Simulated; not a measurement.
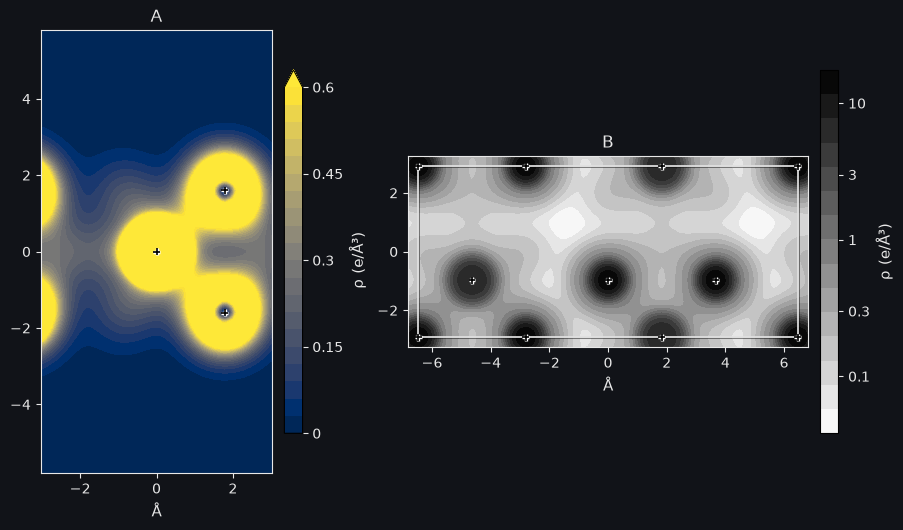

The valence charge density (pseudo) of 2 systems, each on a plane through atoms (crosses mark nuclei in the plane).

These are results of DFT PBE+D3(BJ), scalar-relativistic, plane waves, PAW, not measurements.

System 1: WS2 (slab), the (110) plane of the calculation cell, a cut from vacuum to vacuum. Changed on purpose from its base cell (biaxial strain -0.020, atoms relaxed).

```xyz
3
Lattice="3.0963 0.0000 0.0000 -1.5481 2.6815 0.0000 0.0000 0.0000 32.0000" Properties=species:S:1:pos:R:3 pbc="T T T"
W     0.0000    0.0000   16.0000
S     0.0000    1.7877   17.5990
S     0.0000    1.7877   14.4010
```

System 2: Te2Mo, the (110) plane of the conventional cell. Space group P6₃/mmc; a structure from a database of computed crystals, not necessarily the ambient phase; computed pressure about 10 GPa in this cell; computed without spin polarisation.

Q: Match each panel to its system.

A: Panel A is system 1, WS2: the plane holds W and S. W–S (2.40 Å): ρ is about 0.64 e/Å³ halfway. Panel B is system 2, Te2Mo: the plane holds Te and Mo. Te–Mo (2.67 Å): ρ is about 0.48 e/Å³ halfway.

Time and hardware: of two timed runs behind this (inputs of 3 to 6 atoms), the shorter took 21 s of wall time and the longer 71 s, on one thread of Intel Xeon 6975P-C (Granite Rapids). Among them: PBE+D3(BJ) relaxation, 21 s. The hosts were shared, and the program was a development build.
